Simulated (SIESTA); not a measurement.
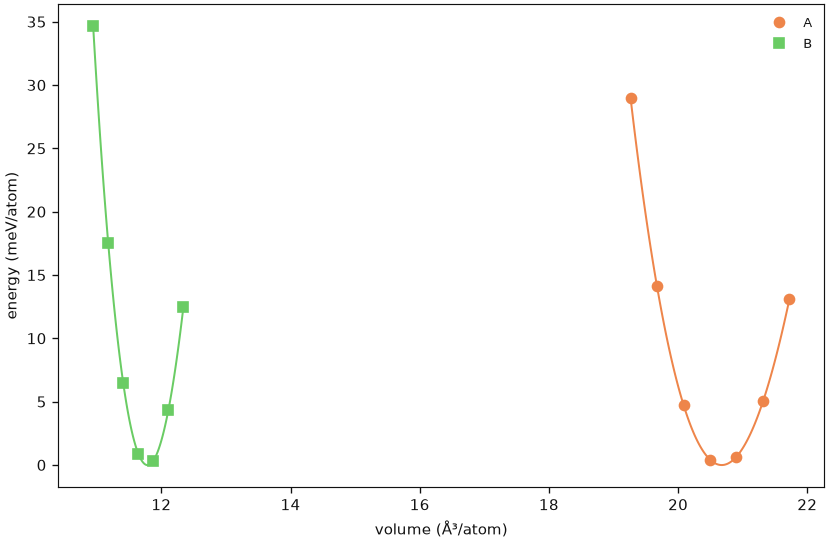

The figure compares two calculations of the energy against volume, each curve from its own zero. The first is for AlP, space group P6_3mc (No. 186).

The cell holds 4 atoms.

Method: DFT in numerical atomic orbitals with pseudopotentials, no spin polarisation; energies at scaled volumes of the given cell, shape and fractions fixed, counted from the fit's minimum, third-order Birch-Murnaghan fit (SIESTA 5.4.2). Level: PBEsol.

```
         setting                                                                     value
          k mesh                                                                     8×8×4
     occupations                                                               Fermi–Dirac
  smearing width                                                                   0.05 eV
      potentials  PseudoDojo 0.4 standard, converted to PSML, two zetas on semicore shells
program settings                                             basis DZP, mesh cutoff 500 Ry
```

In the second, Al is replaced by B on all its sites, which gives BP in the same structure. The second calculation uses k mesh 10×10×5.

**Which of A and B is the second calculation, and what did the change do?**

B. The equilibrium volume falls from 20.68 to 11.79 Å³/atom (−43 %) and the bulk modulus rises from 85.8 to 164.5 GPa (+92 %).

For both, limits of the calculation: mulliken charges of long orbitals; the atomic fractions, and in a volume scan the shape, are frozen while scaling, which makes layered, chain and framework solids too stiff.

V0 and the bulk modulus come from third-order Birch–Murnaghan fits.

Time and hardware: of two timed runs behind this (PBEsol equation of state; inputs of 4 atoms), the shorter needed 5.7 min of wall time and the longer 7.2 min, on one thread of Arm Neoverse V2 or Intel Xeon 6975P-C (Granite Rapids). The hosts were shared with other jobs.
